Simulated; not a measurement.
## A series of single points on ZrO$_{2}$

System: ZrO$_{2}$ (Pmn2₁, 6 atoms in the cell).
Method: DFT PBE, scalar-relativistic, plane waves, PAW, PAW set soft_1, no spin polarisation.

The 6 runs differ only in the geometry, by a shift of atoms along one path in a fixed cell. The shift s is measured from run 4: O3 moves along the Cartesian direction (1.00, 0.00, 0.00), and Zr1, Zr2, O4, O5 and O6 with it in fixed proportion. The structure derives from an entry of the Crystallography Open Database.

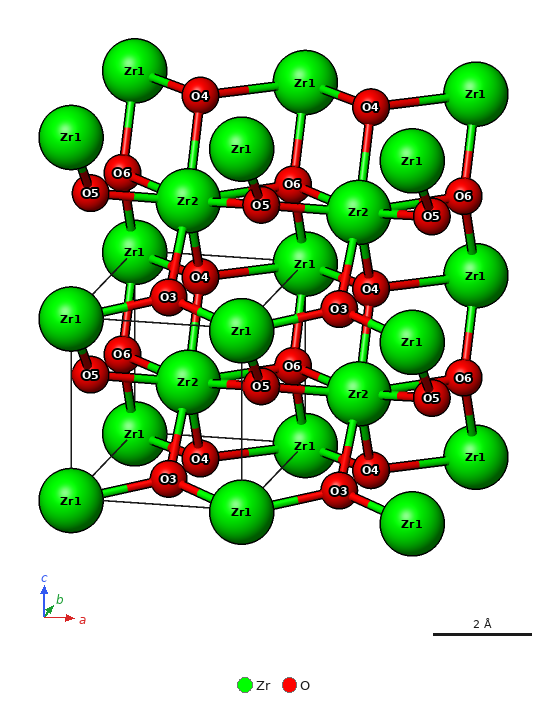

Figure 1. The structure of run 4 (ball-and-stick view of the cell of the calculation, set on other vectors, repeated 2 × 1 × 2, seen slightly off an axis; atoms are numbered from 1 in the order of the input).

## Input of run 4
```yaml
crystal:
  lattice:
    - [3.8742695158, 0.0, 0.0]
    - [0.0, 3.6208126316, 0.0]
    - [0.0, 0.0, 5.28428118]
  atoms:
    - { symbol: Zr, position: [0.0116152958, 0.0, 0.0] }
    - { symbol: Zr, position: [0.5116152958, 0.5, 0.5] }
    - { symbol: O, position: [-0.0688243291, 0.5, 0.1925174606] }
    - { symbol: O, position: [0.0025963066, 0.5, 0.6925174606] }
    - { symbol: O, position: [0.4311756709, 0.0, 0.3074825394] }
    - { symbol: O, position: [0.5025963066, 0.0, 0.8074825394] }
basis:
  ecutwfc: 520.0
kpoints:
  mp_grid: { grid: [6, 6, 4] }
hamiltonian:
  xc: pbe
  pseudopotentials: { kind: paw, paw: { folder: soft_1 } }
scf:
  occupations: { method: gaussian, width: 0.05 }
output:
  forces: true
  stress: true
  eigenvalues: true
```

Command:
```bash
dft run input.yaml --threads 2 --pin off --max-ram 4096MiB --backend cpu --events-out ev --progress --plain --runs-dir out
```

Run 2 differs from it as follows:
```diff
-    - { symbol: Zr, position: [0.0116152958, 0.0, 0.0] }
-    - { symbol: Zr, position: [0.5116152958, 0.5, 0.5] }
-    - { symbol: O, position: [-0.0688243291, 0.5, 0.1925174606] }
-    - { symbol: O, position: [0.0025963066, 0.5, 0.6925174606] }
-    - { symbol: O, position: [0.4311756709, 0.0, 0.3074825394] }
-    - { symbol: O, position: [0.5025963066, 0.0, 0.8074825394] }
+    - { symbol: Zr, position: [0.0232305917, 0.0, 0.0] }
+    - { symbol: Zr, position: [0.5232305917, 0.5, 0.5] }
+    - { symbol: O, position: [-0.1376486581, 0.5, 0.1925174606] }
+    - { symbol: O, position: [0.0051926132, 0.5, 0.6925174606] }
+    - { symbol: O, position: [0.3623513419, 0.0, 0.3074825394] }
+    - { symbol: O, position: [0.5051926132, 0.0, 0.8074825394] }
```

## Results, with one run withheld

| run | shift s of O3 (Å) | free energy per atom, from the lowest run given (meV) | pressure (GPa) | gap on the mesh (eV) | force along the path (eV/Å) |
| --- | --- | --- | --- | --- | --- |
| 1 | −0.4000 | 46.56 | −10.22 | 3.09 | 2.092 |
| 2 | −0.2666 | ? | ? | ? | ? |
| 3 | −0.1333 | 0.00 | −12.96 | 3.34 | 0.219 |
| 4 | 0.0000 | 0.55 | −13.14 | 3.57 | −0.204 |
| 5 | 0.1333 | 6.17 | −13.05 | 3.62 | −0.240 |
| 6 | 0.2666 | 9.14 | −12.98 | 3.53 | 0.000 |

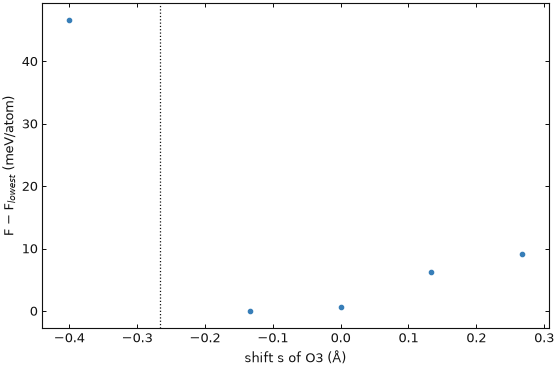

Figure 2. Free energy per atom of the runs given; the dotted line marks run 2.

Estimate the energy of run 2 from the others.

A cubic polynomial in the coordinate, fitted to the 5 runs given, misses them by at most 0.04 meV per atom. With x = s + 0.0267, it reads F = −0.26119 + 24.123 x + 191.35 x² − 560.54 x³ (meV per atom). At run 2 it gives 12.70 meV per atom, and the run itself gives 12.88. The slope of the fit gives a force −dF/ds of 0.987 eV/Å along the path (summed over the atoms that move), and the printed forces give 0.994 eV/Å. The fit has its minimum at s = −0.0781 Å. The gap on the mesh lies between 3.09 eV (run 1) and 3.62 eV (run 5); run 2 has 3.16 eV. These are gaps of this functional on this mesh, which can miss the band edges; they aren't the measured gap.

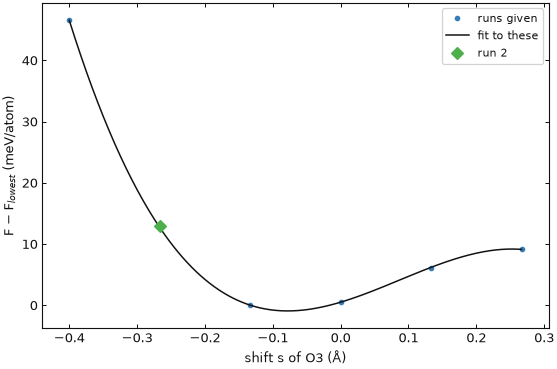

Figure 3. The fit and the withheld run.

## Output, shortened to warnings, some set-up lines, iterations and results (run 2)
```
Basis set: ecut = 520 eV, 1973 PW (Γ), exchange–correlation on 60×54×80 points (8 copies of the dense FFT grid, shifted against one another)
Symmetry: 4 space group operations
k-points: 48 of 144 (time reversal used)
Initial density: superposition of atomic densities (chi_scale 0.1, normalization cell, long waves kept (reshape's long-wave potential 0.00 eV rms))
[...]
SCF iter   1: F=—  HF=-10647.584656 eV  |F-HF|=—  |Δ(HF+E_count)|=         —  Δρ=5.11e-2  dr2=1.77e0  ethr=3.10e-3  ⟨swp⟩=6.0  Hψ=5919  notcnv=0
SCF iter   2: F=—  HF=-10647.511566 eV  |F-HF|=—  |Δ(HF+E_count)|=   7.31e-2  Δρ=3.12e-2  dr2=5.00e-1  ethr=3.10e-3  ⟨swp⟩=3.0  Hψ=2765  notcnv=0  defer=78
SCF iter   3: F=—  HF=-10647.558741 eV  |F-HF|=—  |Δ(HF+E_count)|=   4.72e-2  Δρ=1.56e-2  dr2=2.13e-1  ethr=1.04e-3  ⟨swp⟩=2.0  Hψ=2138  notcnv=0  defer=81
SCF iter   4: F=—  HF=-10647.537281 eV  |F-HF|=—  |Δ(HF+E_count)|=   2.15e-2  Δρ=3.07e-3  dr2=5.89e-3  ethr=4.43e-4  ⟨swp⟩=2.0  Hψ=2363  notcnv=0  defer=82
SCF iter   5: F=—  HF=-10647.543655 eV  |F-HF|=—  |Δ(HF+E_count)|=   6.37e-3  Δρ=5.79e-4  dr2=2.81e-4  ethr=1.23e-5  ⟨swp⟩=2.0  Hψ=2143  notcnv=0  defer=34
SCF iter   6: F=—  HF=-10647.544016 eV  |F-HF|=—  |Δ(HF+E_count)|=   3.61e-4  Δρ=2.10e-4  dr2=2.83e-5  ethr=5.85e-7  ⟨swp⟩=2.7  Hψ=2397  notcnv=0  defer=34
SCF iter   7: F=—  HF=-10647.544065 eV  |F-HF|=—  |Δ(HF+E_count)|=   4.98e-5  Δρ=2.33e-4  dr2=3.47e-5  ethr=5.89e-8  ⟨swp⟩=2.0  Hψ=2126  notcnv=0  defer=34
SCF iter   8: F=—  HF=-10647.544060 eV  |F-HF|=—  |Δ(HF+E_count)|=   5.47e-6  Δρ=2.05e-5  dr2=2.49e-7  ethr=5.89e-8  ⟨swp⟩=2.0  Hψ=2030  notcnv=0  defer=34
SCF iter   9: F=-10647.544060 eV  HF=-10647.544060 eV  |F-HF|=4.63e-9  |Δ(HF+E_count)|=   2.80e-7  Δρ=2.71e-6  dr2=4.41e-9  ethr=2.08e-10  ⟨swp⟩=8.4  Hψ=6175  notcnv=0
SCF 1 converged in 9 iterations: F = -10647.544060 eV  dr2 = 4.41e-9
SCF converged after 9 iterations
Free energy (F): -10647.544060 eV
Harris-Foulkes:  -10647.544060 eV  (|F-HF|=4.63e-9)
Internal energy: -10647.544060 eV  (E = F + TS)
E sigma→0 (E₀):  -10647.544060 eV
Fermi energy:    11.363697 eV
--- Per-component energies (eV) ---
  E_band       = -213.817422
  E_kinetic    = 1298.482810
  E_local      = -2439.819052  (includes V_loc(G=0)·N_el)
  E_nonlocal   = 352.007222
  E_hartree    = 832.882224
  E_xc         = -596.640070
  E_vxc        = -731.962456  (∫ρ·V_xc dr)
  E_paw        = -6575.692411  (= ΣΔE_a)
  E_vpaw       = -358.291842  (= ΣTr[D̂ρ^β])
  E_aug_tail   = 0.000812  (compensation charges beyond the density's cutoff)
  E_ewald      = -3518.765595
  E_smearing   = -0.000000  (= −TS)
  E_closure    = -0.000000  (closes the sum)
  Σ components = -10647.544060   (vs F -10647.544060, Δ=0.00e0)
--- Forces (eV/Å), atoms counted from 1 ---
  atom   1  Zr    -0.39125204    -0.00000000    -1.35099453
  atom   2  Zr    -0.39125204     0.00000000     1.35099453
  atom   3  O      0.42974404    -0.00000000    -0.81441988
  atom   4  O     -0.03852591    -0.00000000     0.16820099
  atom   5  O      0.42974404    -0.00000000     0.81441988
  atom   6  O     -0.03852591    -0.00000000    -0.16820099
  max |Σ_I F_I| component: 6.78e-5 eV/Å
--- Stress (GPa, compression-positive) ---
      -12.868871       0.000000       0.000000
        0.000000     -14.363046       0.000000
        0.000000       0.000000      -9.121773
  P = ⅓ Tr σ = -12.1179 GPa (-121.179 kbar)
```

Run times: 6 timed runs behind this (PBE single point; inputs of 6 atoms) needed 9 to 13 s of wall time each (median 12 s), on 2 threads of Arm Neoverse N1. The hosts were shared, and the program was a development build.
